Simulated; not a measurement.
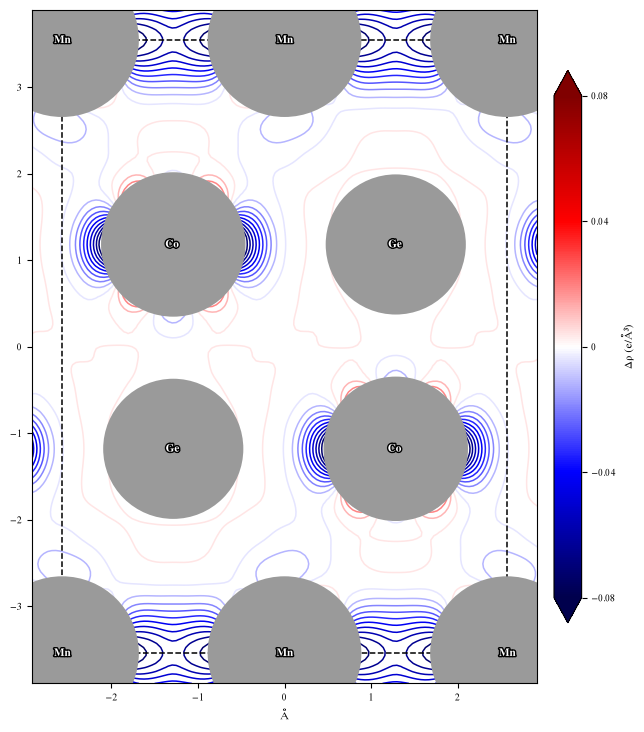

MnCoGe: difference of two self-consistent densities at the same geometry, ρ(r2SCAN) − ρ(PBE), on the (110) plane of the conventional cell. Grey discs cover the cores, where the PAW densities can't be compared. Cores are masked to 0.9 Å (Mn), 0.8 Å (Co) and 0.8 Å (Ge).

Space group P6_3/mmc; spin-polarised. r2SCAN tends to overestimate the moments of metals. The cell comes from a database of computed structures, not from a measurement.

Both runs: unnamed code, scalar-relativistic, plane waves and PAW, same cutoff, k-points and PAW files (made with PBE).

Q: What differs between the two levels of theory?

A: Against PBE, and outside the masked cores, the largest gain lies at the edge of the masked core of Co, and the largest loss lies at the edge of the masked core of Mn.
Bader charges are Mn +0.47, Co −0.30 and Ge −0.16 e with PBE and Mn +0.65, Co −0.32 and Ge −0.33 e with r2SCAN. Among metals such charges hang on how the charge between the atoms is shared out.
At this volume the pressure is −2 GPa with PBE and 3 GPa with r2SCAN.
The integrated |spin density| goes from 6.9 to 9.6 μB in the cell of the calculation, and part of the map comes from this change.

Run times: 3.9 min (r2SCAN) and 2.4 min (base cell), on 2 threads of Arm Neoverse N1, on a shared host.
